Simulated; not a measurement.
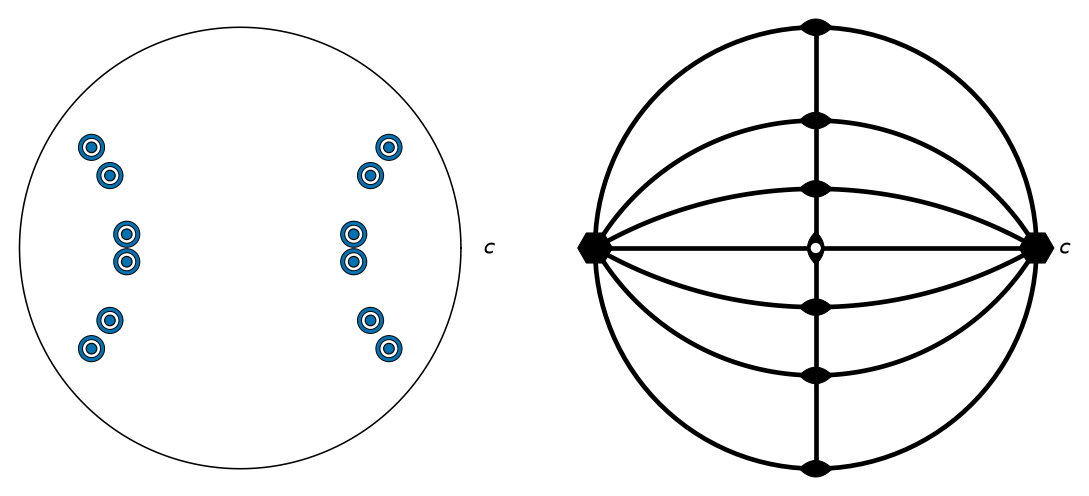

Stereographic projection: filled dots lie in the upper hemisphere, open rings in the lower; heavy lines are mirror planes (a heavy rim: a mirror in the plane of the page); lens, triangle, square and hexagon are 2-, 3-, 4- and 6-fold axes, a lens in an open square is −4, a triangle in an open hexagon −6; thin dashed diameters join the ends of axes that lie in the page; a small open circle marks inversion. The a axis points at the viewer. Left: one general form; right: the symmetry elements. Computed from the symmetry operations of a computed or model structure of composition Ag.

> Name the crystal class.

6/mmm (D6h), order 24, hexagonal system: one sixfold axis, six twofold axes, seven mirror planes, an inversion centre.

> Can such a crystal be piezoelectric, pyroelectric or chiral?

It is centrosymmetric, so neither piezoelectric nor pyroelectric; it is not chiral.

The PBE relaxation behind this (4 atoms in its input) needed 42 s of wall time on one thread (processor not recorded). The program was a development build.
